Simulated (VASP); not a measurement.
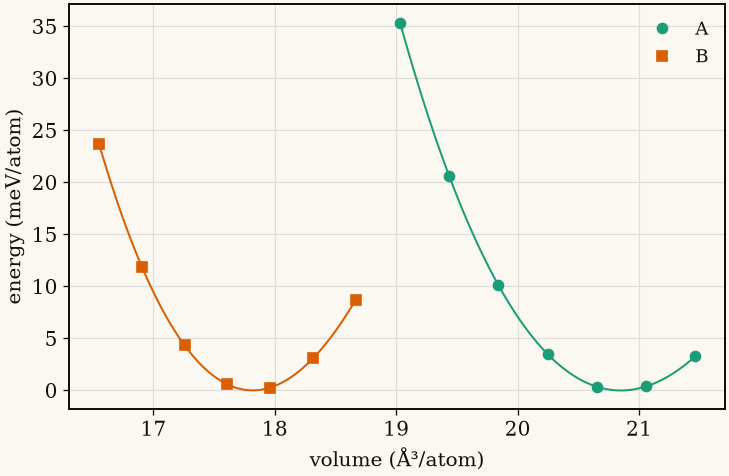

The figure compares two calculations of the energy against volume, each curve from its own zero. The first is for MgS, space group Fm-3m (No. 225).

The cell holds 2 atoms.

Computed with VASP 6.6.1: plane-wave DFT, no spin polarisation; energies at scaled volumes of the given cell, shape and fractions fixed, counted from the fit's minimum, third-order Birch-Murnaghan fit. Level: PBE.

- k mesh: 9×9×9
- occupations: Fermi–Dirac
- smearing width: 0.05 eV
- potentials: VASP PAW PBE potentials, recommended
- wave cutoff: 520 eV

In the second, S is replaced by Se on all its sites, which gives MgSe in the same structure. The second calculation uses k mesh 8×8×8.

Which of A and B is the second calculation, and what did the change do?

Answer. A. The equilibrium volume rises from 17.82 to 20.85 Å³/atom (+17 %) and the bulk modulus falls from 74.6 to 61.2 GPa (−18 %).

V0 and the bulk modulus come from third-order Birch–Murnaghan fits.

Wall-clock times with 2 atoms in the input: PBE equation of state (14 runs), 16 s to 2.3 min each; PBE single point (2 runs), 15 to 24 s each. They ran on one MPI rank of AMD EPYC 7R13 (Zen 3) or AMD EPYC 7R43 (Zen 3). This isn't a like-for-like benchmark. The hosts were shared with other jobs.
